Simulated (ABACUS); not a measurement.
Electronic-structure run, with input and output: Al (part 2 of 2)

The same run, continued: Al (Fm-3m, 1 atom in the cell); Kohn-Sham DFT of a periodic cell, PBE, PseudoDojo NC SR 0.4.1 PBE standard, no spin polarisation (ABACUS 3.10.1); cutoff 557.83 eV, 9×9×9 k-mesh, fermi-dirac of 0.05 eV. The structure derives from an entry of the Crystallography Open Database.

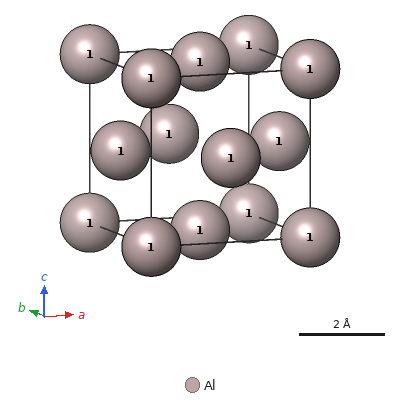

The input geometry (spheres-only view of the cell 4 times as large as that of the calculation, set on its symmetry axes, seen slightly off an axis; atoms are numbered from 1 in the order of the input).

The program's output, continued:
```
 STATE ENERGY(eV) AND OCCUPATIONS    NSPIN == 1
 1/9 kpoint (Cartesian) = 0.0000 0.0000 0.0000 (531 pws)
       1       -3.22899     0.00274348
       2        20.4438        0.00000
       3        20.4438        0.00000
       4        20.4438        0.00000
       5        21.8731        0.00000
       6        21.8731        0.00000
       7        21.8731        0.00000
       8        24.3005        0.00000
       9        27.1807        0.00000
      10        27.1807        0.00000
      11        30.0535        0.00000
      12        32.4207        0.00000

 2/9 kpoint (Cartesian) = 0.027437 0.027437 0.027437 (516 pws)
       1       -2.89507      0.0219479
       2        16.7100    1.87137e-79
       3        19.6091        0.00000
       4        19.6091        0.00000
       5        22.5404        0.00000
       6        23.1931        0.00000
       7        23.1931        0.00000
       8        25.7028        0.00000
       9        25.7028        0.00000
      10        27.1473        0.00000
      11        28.9965        0.00000
      12        34.0218        0.00000

 3/9 kpoint (Cartesian) = 0.054875 0.054875 0.054875 (504 pws)
       1       -1.89791      0.0219479
       2        12.3299    2.07471e-41
       3        18.8360        0.00000
       4        18.8360        0.00000
       5        22.2179        0.00000
       6        23.0432        0.00000
       7        23.0432        0.00000
       8        25.9837        0.00000
       9        25.9837        0.00000
      10        27.0494        0.00000
      11        31.3904        0.00000
      12        38.0685        0.00000

 4/9 kpoint (Cartesian) = 0.082312 0.082312 0.082312 (492 pws)
       1      -0.250871      0.0219479
       2        8.35897    6.42832e-07
       3        18.5829        0.00000
       4        18.5829        0.00000
       5        21.1635        0.00000
       6        21.1635        0.00000
       7        22.1359        0.00000
       8        25.1246        0.00000
       9        28.8892        0.00000
      10        28.8892        0.00000
      11        35.3324        0.00000
      12        42.1978        0.00000

 5/9 kpoint (Cartesian) = 0.10975 0.10975 0.10975 (489 pws)
       1        2.02382      0.0219479
       2        4.91132      0.0219479
       3        18.8825        0.00000
       4        18.8825        0.00000
       5        19.7499        0.00000
       6        19.7499        0.00000
       7        22.5696        0.00000
       8        23.5840        0.00000
       9        31.8376        0.00000
      10        31.8376        0.00000
      11        38.7178        0.00000
      12        39.3910        0.00000

 6/9 kpoint (Cartesian) = 0.0000 0.0000 0.054875 (516 pws)
       1       -2.78392      0.0164609
       2        18.0522        0.00000
       3        18.0522        0.00000
       4        18.3383        0.00000
       5        20.9350        0.00000
       6        23.1586        0.00000
       7        24.8973        0.00000
       8        24.8973        0.00000
       9        27.2952        0.00000
      10        27.5906        0.00000
      11        30.8168        0.00000
      12        32.9467        0.00000

[... levels at 3 further k points ...]

------------------------------------------------------------------------------------------
 TOTAL-FORCE (eV/Angstrom)
------------------------------------------------------------------------------------------
                       Al1         0.0000000000         0.0000000000         0.0000000000
------------------------------------------------------------------------------------------

----------------------------------------------------------------
 TOTAL-STRESS (KBAR)
----------------------------------------------------------------
        -4.2214421892         0.0000000000         0.0000000000
        -0.0000000000        -4.2214421892         0.0000000000
        -0.0000000000         0.0000000000        -4.2214421892
----------------------------------------------------------------
 TOTAL-PRESSURE: -4.221442 KBAR

 --------------------------------------------
 !FINAL_ETOT_IS -63.0371703328108026 eV
 --------------------------------------------
```

The run was set up as follows.

Input:
```python
"""ABACUS run from a structure file: ASE reads it, the script writes STRU, KPT and INPUT."""
import re
import subprocess
import spglib
from ase import Atoms
from ase.io import read
from ase.units import Bohr

atoms = read("Al.cif")
cell, frac, numbers = spglib.standardize_cell((atoms.cell[:], atoms.get_scaled_positions(), atoms.numbers), to_primitive=True, symprec=1e-4)
atoms = Atoms(numbers=numbers, cell=cell, scaled_positions=frac, pbc=True)  # the primitive cell
atoms = atoms[(-atoms.numbers).argsort(kind="stable")]  # ABACUS lists atoms element by element
pseudo = {'Al': 'Al.upf'}
orbital = {}
magmoms = None
kmesh = [9, 9, 9]
params = {
    'suffix': 'Al',
    'calculation': 'scf',
    'basis_type': 'pw',
    'pseudo_dir': './',
    'symmetry': 1,
    'dft_functional': 'pbe',
    'ecutwfc': 41,
    'pseudo_rcut': 10,
    'nspin': 1,
    'nbands': 12,
    'ks_solver': 'dav',
    'smearing_method': 'fd',
    'smearing_sigma': 0.00367493,
    'scf_thr': 1e-08,
    'scf_nmax': 100,
    'mixing_type': 'broyden',
    'mixing_beta': 0.7,
    'cal_force': 1,
    'cal_stress': 1,
    'out_chg': 1,
    'kpar': 4,
}

symbols = atoms.get_chemical_symbols()
elements = list(dict.fromkeys(symbols))
lines = ["ATOMIC_SPECIES"] + [f"{e} {atoms.get_masses()[symbols.index(e)]:.4f} {pseudo[e]}" for e in elements]
if orbital:
    lines += ["", "NUMERICAL_ORBITAL"] + [orbital[e] for e in elements]
lines += ["", "LATTICE_CONSTANT", f"{1 / Bohr:.10f}", "", "LATTICE_VECTORS"]
lines += [" ".join(f"{x:.10f}" for x in v) for v in atoms.cell]
lines += ["", "ATOMIC_POSITIONS", "Direct"]
for e in elements:
    lines += ["", e, "0.0", str(symbols.count(e))]
    for i, p in enumerate(atoms.get_scaled_positions(wrap=False)):
        if symbols[i] == e:
            mag = "" if magmoms is None else " mag " + " ".join(str(x) for x in (magmoms[i] if isinstance(magmoms[i], list) else [magmoms[i]]))
            lines.append(" ".join(f"{x:.10f}" for x in p) + " 1 1 1" + mag)
open("STRU", "w").write("\n".join(lines) + "\n")
open("KPT", "w").write("K_POINTS\n0\nGamma\n%d %d %d 0 0 0\n" % tuple(kmesh))
open("INPUT", "w").write("INPUT_PARAMETERS\n" + "".join(f"{k:<20s}{v}\n" for k, v in params.items()))

done = subprocess.run(['mpirun', '-np', '4', 'abacus'])
if done.returncode:
    raise SystemExit(done.returncode)
log = open("OUT.Al/running_scf.log").read()
print("final energy (eV):", re.findall(r"FINAL_ETOT_IS (\S+)", log))
```

File Al.cif:
```
data_Al
_cell_length_a 4.04961000
_cell_length_b 4.04961000
_cell_length_c 4.04961000
_cell_angle_alpha 90.00000000
_cell_angle_beta 90.00000000
_cell_angle_gamma 90.00000000
_space_group_name_H-M_alt 'Fm-3m'
_space_group_name_Hall '-F 4 2 3'
_space_group_IT_number 225
loop_
_space_group_symop_operation_xyz
'x,y,z'
'-x,-y,-z'
'-y,x,z'
'y,-x,-z'
'-x,-y,z'
'x,y,-z'
'y,-x,z'
'-y,x,-z'
'x,-y,-z'
'-x,y,z'
'-y,-x,-z'
'y,x,z'
'-x,y,-z'
'x,-y,z'
'y,x,-z'
'-y,-x,z'
'z,x,y'
'-z,-x,-y'
'z,-y,x'
'-z,y,-x'
'z,-x,-y'
'-z,x,y'
'z,y,-x'
'-z,-y,x'
'-z,x,-y'
'z,-x,y'
'-z,-y,-x'
'z,y,x'
'-z,-x,y'
'z,x,-y'
'-z,y,x'
'z,-y,-x'
'y,z,x'
'-y,-z,-x'
'x,z,-y'
'-x,-z,y'
'-y,z,-x'
'y,-z,x'
'-x,z,y'
'x,-z,-y'
'-y,-z,x'
'y,z,-x'
'-x,-z,-y'
'x,z,y'
'y,-z,-x'
'-y,z,x'
'x,-z,y'
'-x,z,-y'
'x,y+1/2,z+1/2'
'-x,-y+1/2,-z+1/2'
'-y,x+1/2,z+1/2'
'y,-x+1/2,-z+1/2'
'-x,-y+1/2,z+1/2'
'x,y+1/2,-z+1/2'
'y,-x+1/2,z+1/2'
'-y,x+1/2,-z+1/2'
'x,-y+1/2,-z+1/2'
'-x,y+1/2,z+1/2'
'-y,-x+1/2,-z+1/2'
'y,x+1/2,z+1/2'
'-x,y+1/2,-z+1/2'
'x,-y+1/2,z+1/2'
'y,x+1/2,-z+1/2'
'-y,-x+1/2,z+1/2'
'z,x+1/2,y+1/2'
'-z,-x+1/2,-y+1/2'
'z,-y+1/2,x+1/2'
'-z,y+1/2,-x+1/2'
'z,-x+1/2,-y+1/2'
'-z,x+1/2,y+1/2'
'z,y+1/2,-x+1/2'
'-z,-y+1/2,x+1/2'
'-z,x+1/2,-y+1/2'
'z,-x+1/2,y+1/2'
'-z,-y+1/2,-x+1/2'
'z,y+1/2,x+1/2'
'-z,-x+1/2,y+1/2'
'z,x+1/2,-y+1/2'
'-z,y+1/2,x+1/2'
'z,-y+1/2,-x+1/2'
'y,z+1/2,x+1/2'
'-y,-z+1/2,-x+1/2'
'x,z+1/2,-y+1/2'
'-x,-z+1/2,y+1/2'
'-y,z+1/2,-x+1/2'
'y,-z+1/2,x+1/2'
'-x,z+1/2,y+1/2'
'x,-z+1/2,-y+1/2'
'-y,-z+1/2,x+1/2'
'y,z+1/2,-x+1/2'
'-x,-z+1/2,-y+1/2'
'x,z+1/2,y+1/2'
'y,-z+1/2,-x+1/2'
'-y,z+1/2,x+1/2'
'x,-z+1/2,y+1/2'
'-x,z+1/2,-y+1/2'
'x+1/2,y,z+1/2'
'-x+1/2,-y,-z+1/2'
'-y+1/2,x,z+1/2'
'y+1/2,-x,-z+1/2'
'-x+1/2,-y,z+1/2'
'x+1/2,y,-z+1/2'
'y+1/2,-x,z+1/2'
'-y+1/2,x,-z+1/2'
'x+1/2,-y,-z+1/2'
'-x+1/2,y,z+1/2'
'-y+1/2,-x,-z+1/2'
'y+1/2,x,z+1/2'
'-x+1/2,y,-z+1/2'
'x+1/2,-y,z+1/2'
'y+1/2,x,-z+1/2'
'-y+1/2,-x,z+1/2'
'z+1/2,x,y+1/2'
'-z+1/2,-x,-y+1/2'
'z+1/2,-y,x+1/2'
'-z+1/2,y,-x+1/2'
'z+1/2,-x,-y+1/2'
'-z+1/2,x,y+1/2'
'z+1/2,y,-x+1/2'
'-z+1/2,-y,x+1/2'
'-z+1/2,x,-y+1/2'
'z+1/2,-x,y+1/2'
'-z+1/2,-y,-x+1/2'
'z+1/2,y,x+1/2'
'-z+1/2,-x,y+1/2'
'z+1/2,x,-y+1/2'
'-z+1/2,y,x+1/2'
'z+1/2,-y,-x+1/2'
'y+1/2,z,x+1/2'
'-y+1/2,-z,-x+1/2'
'x+1/2,z,-y+1/2'
'-x+1/2,-z,y+1/2'
'-y+1/2,z,-x+1/2'
'y+1/2,-z,x+1/2'
'-x+1/2,z,y+1/2'
'x+1/2,-z,-y+1/2'
'-y+1/2,-z,x+1/2'
'y+1/2,z,-x+1/2'
'-x+1/2,-z,-y+1/2'
'x+1/2,z,y+1/2'
'y+1/2,-z,-x+1/2'
'-y+1/2,z,x+1/2'
'x+1/2,-z,y+1/2'
'-x+1/2,z,-y+1/2'
'x+1/2,y+1/2,z'
'-x+1/2,-y+1/2,-z'
'-y+1/2,x+1/2,z'
'y+1/2,-x+1/2,-z'
'-x+1/2,-y+1/2,z'
'x+1/2,y+1/2,-z'
'y+1/2,-x+1/2,z'
'-y+1/2,x+1/2,-z'
'x+1/2,-y+1/2,-z'
'-x+1/2,y+1/2,z'
'-y+1/2,-x+1/2,-z'
'y+1/2,x+1/2,z'
'-x+1/2,y+1/2,-z'
'x+1/2,-y+1/2,z'
'y+1/2,x+1/2,-z'
'-y+1/2,-x+1/2,z'
'z+1/2,x+1/2,y'
'-z+1/2,-x+1/2,-y'
'z+1/2,-y+1/2,x'
'-z+1/2,y+1/2,-x'
'z+1/2,-x+1/2,-y'
'-z+1/2,x+1/2,y'
'z+1/2,y+1/2,-x'
'-z+1/2,-y+1/2,x'
'-z+1/2,x+1/2,-y'
'z+1/2,-x+1/2,y'
'-z+1/2,-y+1/2,-x'
'z+1/2,y+1/2,x'
'-z+1/2,-x+1/2,y'
'z+1/2,x+1/2,-y'
'-z+1/2,y+1/2,x'
'z+1/2,-y+1/2,-x'
'y+1/2,z+1/2,x'
'-y+1/2,-z+1/2,-x'
'x+1/2,z+1/2,-y'
'-x+1/2,-z+1/2,y'
'-y+1/2,z+1/2,-x'
'y+1/2,-z+1/2,x'
'-x+1/2,z+1/2,y'
'x+1/2,-z+1/2,-y'
'-y+1/2,-z+1/2,x'
'y+1/2,z+1/2,-x'
'-x+1/2,-z+1/2,-y'
'x+1/2,z+1/2,y'
'y+1/2,-z+1/2,-x'
'-y+1/2,z+1/2,x'
'x+1/2,-z+1/2,y'
'-x+1/2,z+1/2,-y'
loop_
_atom_site_label
_atom_site_type_symbol
_atom_site_symmetry_multiplicity
_atom_site_Wyckoff_symbol
_atom_site_fract_x
_atom_site_fract_y
_atom_site_fract_z
_atom_site_occupancy
Al1 Al 4 a 0.0000000000 0.0000000000 0.0000000000 1
```

File INPUT:
```
INPUT_PARAMETERS
suffix              Al
calculation         scf
basis_type          pw
pseudo_dir          ./
symmetry            1
dft_functional      pbe
ecutwfc             41
pseudo_rcut         10
nspin               1
nbands              12
ks_solver           dav
smearing_method     fd
smearing_sigma      0.00367493
scf_thr             1e-08
scf_nmax            100
mixing_type         broyden
mixing_beta         0.7
cal_force           1
cal_stress          1
out_chg             1
kpar                4
```

File STRU:
```
ATOMIC_SPECIES
Al 26.9815 Al.upf

LATTICE_CONSTANT
1.8897261258

LATTICE_VECTORS
0.0000000000 2.0248050000 2.0248050000
2.0248050000 0.0000000000 2.0248050000
2.0248050000 2.0248050000 0.0000000000

ATOMIC_POSITIONS
Direct

Al
0.0
1
0.0000000000 0.0000000000 -0.0000000000 1 1 1
```

File KPT:
```
K_POINTS
0
Gamma
9 9 9 0 0 0
```

Command:
```bash
OMP_NUM_THREADS=1 python run_abacus.py > log
```

Results in brief:

| quantity | value |
| --- | --- |
| outcome | converged |
| space group (tolerance 0.01 Å) | Fm-3m (225) |
| electrons treated | 3 |
| free energy | −63.0372 eV |
| Fermi energy of the self-consistent step | 7.837 eV |
| gap on the k-point mesh | none (metallic) |
| pressure | −0.42 GPa |
| largest force (length of the vector) | under 0.001 eV/Å |
| hardware | 4 threads of Intel Xeon @ 2.50GHz (Skylake/Cascade Lake), 16 GiB of memory available, shared host |
